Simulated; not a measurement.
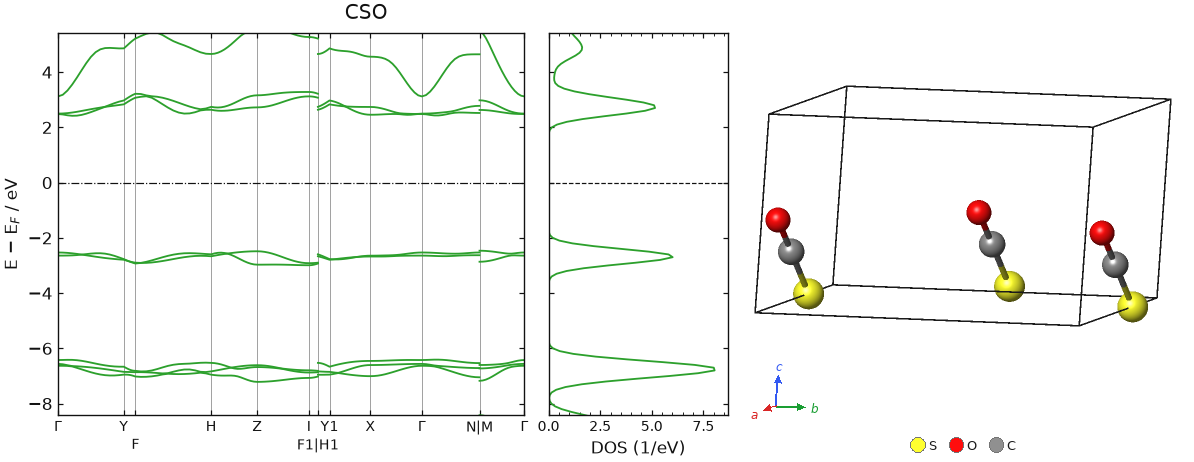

Band structure and density of states, beside the structure. Energies are counted from the Fermi level. The DOS curve is built from the levels of the k mesh with Gaussians 0.55 eV wide, which also blur the band edges; ripples of that width can come from the mesh.

Calculation on CSO, space group Cm (No. 8), 3 atoms in the primitive cell; a = 4.46 Å, b = 4.46 Å, c = 4.24 Å, α = 97.34°, β = 97.34°, γ = 108.73°.

Method: PBEsol, built-in PAW, no spin polarisation, no spin-orbit coupling, 6×6×6 k mesh, 420 eV cutoff.

**Read off the fundamental gap and say whether it is direct.**

An insulator. The gap along this path is 4.88 eV and indirect, from the valence-band top at M to the conduction-band bottom between Γ and Y; the smallest direct gap is 4.97 eV, between Γ and N. At X the lowest conduction band lies only 0.04 eV higher. At Z the top valence band lies only 0.02 eV lower.

**How much do the top valence band and the lowest conduction band disperse along the path?**

The top valence band spans 0.5 eV and the lowest conduction band 0.7 eV.

The PAW data sets were made with another functional. LDA, GGA and most meta-GGA functionals understate gaps. The cell comes from a database of computed structures, and whether it is the stable form of this composition wasn't checked. In reduced coordinates of the cell that was run, Y is (0.378, 0.378, −0.546), F is (0.436, 0.436, −0.477), H is (0.321, 0.321, 0.385), Z is (0, 0, 0.5), I is (0.5, −0.5, 0.5), F1 is (0.564, −0.436, 0.477), H1 is (0.679, −0.321, −0.385), Y1 is (0.622, −0.378, −0.454), X is (0.5, −0.5, 0), N is (0.5, 0, −0.5) and M is (0.5, 0, 0).

Timing: the PBEsol band structure behind this (3 atoms in its input) needed 10 s of wall time on 2 threads of Arm Neoverse V1, with a peak memory of 0.39 GiB. Command: `dft run input.yaml --threads 2 --pin off --max-ram 5632MiB --backend cpu --events-out ev --progress --plain --runs-dir out`. The host was shared, so the time is rough. The program was a development build.
